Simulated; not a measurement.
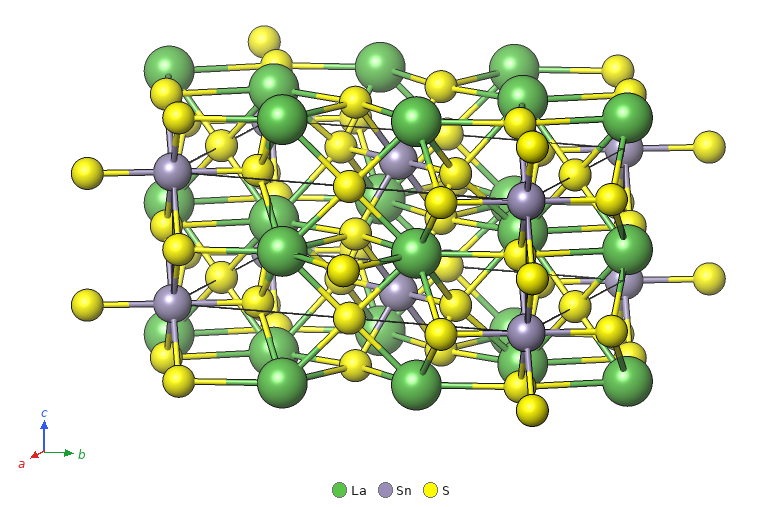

The crystal in a ball-and-stick representation, seen slightly off an axis. Thin lines show the conventional unit cell, with boundary atoms drawn in all their periodic places. Atoms of adjacent cells appear where they bond to atoms in the box.

The composition is La2SnS5.

Question: What does the coordination shell of La look like?

Answer: Nine S.

Question: Which atoms are bonded to Sn?

Answer: Each Sn has six S in a distorted octahedral arrangement.

Question: How far does the bonding extend?

Answer: The bonds build a three-dimensional framework.

Its origin is a structure listed in the Materials Project. Earlier steps of the study may have refined or changed the cell and positions. It was the input of a calculation with the program.

Cost: the run behind this (16 atoms in its input) needed 1.7 min (wall time) on one thread of Intel Xeon 6975P-C (Granite Rapids). The host was shared, so the time is rough. The program was a development build.
